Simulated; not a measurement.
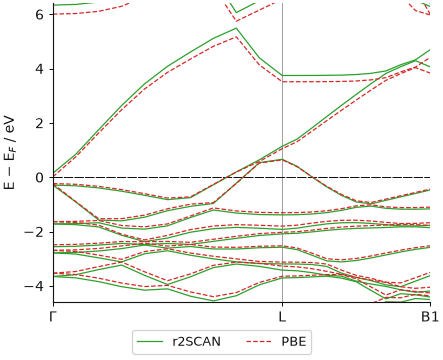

Band structures of PtCu, space group R-3m, 2 atoms in the primitive cell (a = 2.725 Å, c = 12.733 Å (hexagonal axes)), by two methods on the same cell. Each is counted from its own Fermi level.

What changes from one method to the other?

Both give a metal. Levels within 1 eV of the Fermi level differ by 0.04 eV on average and by 0.13 eV at most (at Γ). Filled levels 1 to 5 eV under it lie 0.09 eV higher on average in PBE than in r2SCAN.

Settings. r2SCAN: all-electron LAPW, no spin polarisation, no spin-orbit coupling, 11×11×11 k mesh, Fermi-Dirac smearing of 0.05 eV. PBE: all-electron LAPW, no spin polarisation, no spin-orbit coupling, 11×11×11 k mesh, Fermi-Dirac smearing of 0.05 eV.

In reduced coordinates of the cell that was run, L is (0.5, 0, 0) and B1 is (0.5, 0.19, −0.19). The cell is at −0 GPa in r2SCAN and 6 GPa in PBE. Spin-orbit coupling is left out, which matters for Pt. The cell comes from a database of computed structures, and whether it is the stable form of this composition wasn't checked.

Wall times with 2 atoms in the input: PBE band structure, 79 s on one thread of Intel Xeon at 2.7 GHz; r2SCAN band structure, 97 s on one thread of Intel Xeon Platinum 8375C (Ice Lake). This isn't a like-for-like benchmark. The hosts were shared, so the times are rough. The program was a development build.
